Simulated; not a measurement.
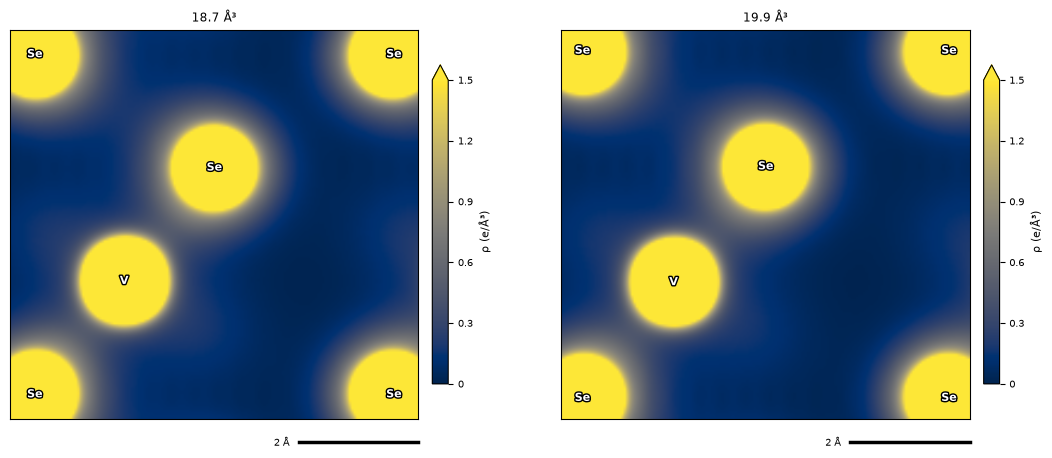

VSe₂. The valence charge density (pseudo) of cells scaled evenly to different volumes (given per atom above each panel), on the (110) plane of each (indices in the axes of the cell below), at one length scale and on one colour scale.

Spin-polarised.

Method: Kohn-Sham DFT of a periodic cell, PBE with D3(BJ), built-in PAW.

The density is the valence pseudo-density of a PAW calculation; it isn't the true density close to the nuclei.

The largest cell:

```yaml
crystal:
  lattice:
    - [3.35500, 0.00000, 0.00000]
    - [-1.67750, 2.90552, 0.00000]
    - [0.00000, 0.00000, 6.13400]
  atoms:
    - { symbol: Se, position: [0.66667, 0.33333, 0.75000] }
    - { symbol: Se, position: [0.33333, 0.66667, 0.25000] }
    - { symbol: V, position: [0.00000, 0.00000, 0.00000] }
```

| volume (Å³/atom) | V–Se contact in the plane (Å) | ρ at its midpoint (e/Å³) | pressure (GPa) | largest moment (μB) | 
| --- | --- | --- | --- | --- |
| 18.74 | 2.420 | 0.510 | 5.5 | 0.41 | 
| 19.53 | 2.454 | ? | ? | ? | 
| 19.93 | 2.471 | 0.472 | −0.7 | 0.66 | 

### Estimate the missing row, and compare with the calculation.

Over the known rows ln ρ falls by 1.52 per Å of V–Se distance (the line through the two), which gives 0.484 e/Å³ at 2.454 Å; the calculation gives 0.484 e/Å³. For the pressure, a straight line in volume between the neighbouring rows gives 1.4 GPa; the calculation gives 1.2. For the largest moment, a straight line in volume between the neighbouring rows gives 0.58 μB; the calculation gives 0.60.

Cost: 3 timed runs behind this (PBE+D3(BJ) single point; inputs of 3 atoms) took 7 to 7.9 s of wall time each, on 2 threads of Arm Neoverse V2. Launch command: `dft run input.yaml --threads 2 --pin off --max-ram 5120MiB --backend cpu --events-out ev --progress --plain --runs-dir out`. The hosts were shared, and the program was a development build.
